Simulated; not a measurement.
System: CsI, space group Pm-3m (No. 221).

Structure:
```xyz
2
Lattice="4.5667 0.0000 0.0000 0.0000 4.5667 0.0000 0.0000 0.0000 4.5667" Properties=species:S:1:pos:R:3 pbc="T T T"
Cs    0.0000    0.0000    0.0000
I     2.2833    2.2833    2.2833
```

Calculation: plane-wave DFT, no spin polarisation; elastic constants in Voigt order on the axes of the given cell. Level: PBE.

- k mesh: 5×5×5
- occupations: fixed
- potentials: built-in PAW
- wave cutoff: 420 eV
- density cutoff: 1680 eV
- program settings: xc grid level 2, xc grid task forces

Predict the Young's modulus as a function of direction in the xy, xz and yz planes.

Over all directions E runs from 16.8 to 22.2 GPa, a ratio of 1.32. E is 22.2 GPa along x, y and z alike, and 16.8 GPa along the body diagonal x + y + z. The Hill averages are K = 13.5 GPa and G = 7.4 GPa; K/G = 1.82.

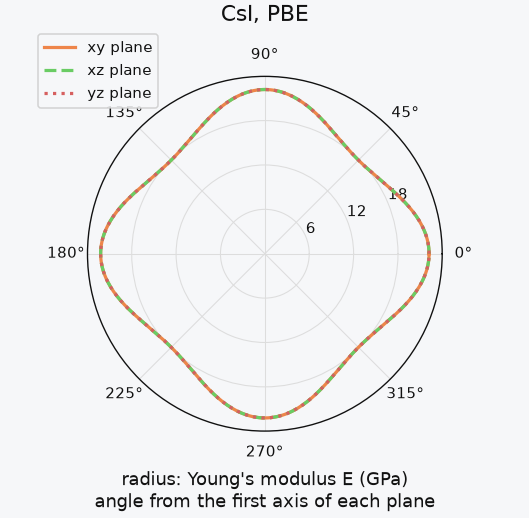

Cost: the PBE elastic-constant run behind this (2 atoms in its input) took 4.6 s (wall time) on 2 threads of Arm Neoverse V2, with a peak memory of 0.38 GiB. The host was shared, so the time is rough. The program was a development build.
